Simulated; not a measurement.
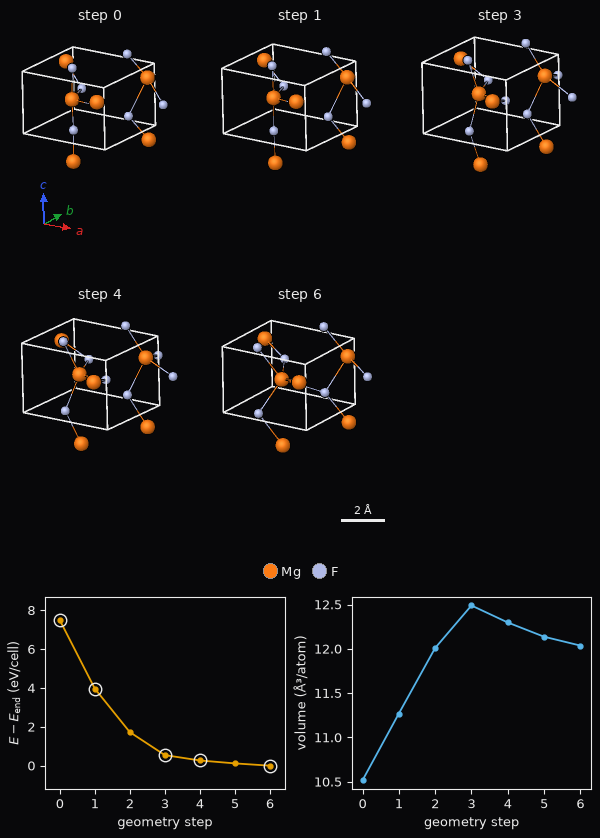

Frames of a relaxation of crystalline MgF2 (set up in P1), marked on the history of the run. The picture is a ball-and-stick view of the cell of the calculation, seen from a free direction.

Case: all atoms moved at random, sigma 0.4 Å for each component, cell strained at random, sigma 0.03; relaxed back.

Theory: DFT PBE, scalar-relativistic, plane waves, PAW. Settings: plane-wave cutoff 420 eV; k-point mesh 6 × 6 × 8; occupations gaussian; smearing width 0.05 eV; no spin polarisation; cell and atoms relaxed; force threshold 0.01 eV/Å; at most 80 steps.

**Describe the path.**

The run was cut off at its time limit before the relaxation converged, so the last structure is only a point on the way. The energy falls by 7.496 eV per cell of the calculation in 6 geometry steps. Largest force component: 12 eV/Å at the start, 0.23 eV/Å at the end. Pressure: 62.82 GPa at the start and −0.84 GPa at the end. The largest move relative to the cell is that of an F atom, 0.83 Å roughly along [−3 −1 −2]. Largest moves by element: F 0.83 Å, Mg 0.56 Å. Cell: a 4.535 → 4.746 Å (+4.7 %), b 4.585 → 4.750 Å (+3.6 %), c 3.038 → 3.226 Å (+6.2 %), α 90.8° → 90.7°, β 91.4° → 91.0°, γ 92.0° → 96.7°. Volume +14.4 %. Some distances before and after: F–Mg 2.972 → 2.211 Å, F–Mg 2.783 → 2.099 Å, Mg–Mg 2.788 → 3.286 Å, F–Mg 1.446 → 1.941 Å. New bonds form: F–Mg (2.78 → 2.10 Å), F–Mg (2.97 → 2.21 Å). Bond angles that change, for instance: Mg–F–Mg 157.9° → 109.4°, F–Mg–F 157.9° → 109.4°, F–Mg–F 82.7° → 110.2°. The space group stays P1 (No. 1). The run took 7.3 min on 1 thread of Arm Neoverse N1 (shared host), peak memory 0.5 GiB. From step 0 to 1: Mg and F atoms move most (0.10 Å), volume +7.2 %, energy −3.526 eV per cell of the calculation. From step 1 to 3: an F atom moves most (0.30 Å), volume +10.8 %, energy −3.426 eV per cell of the calculation. From step 3 to 4: an F atom moves most (0.21 Å), volume −1.5 %, energy −0.276 eV per cell of the calculation. From step 4 to 6: Mg and F atoms move most (0.29 Å), volume −2.1 %, energy −0.268 eV per cell of the calculation.
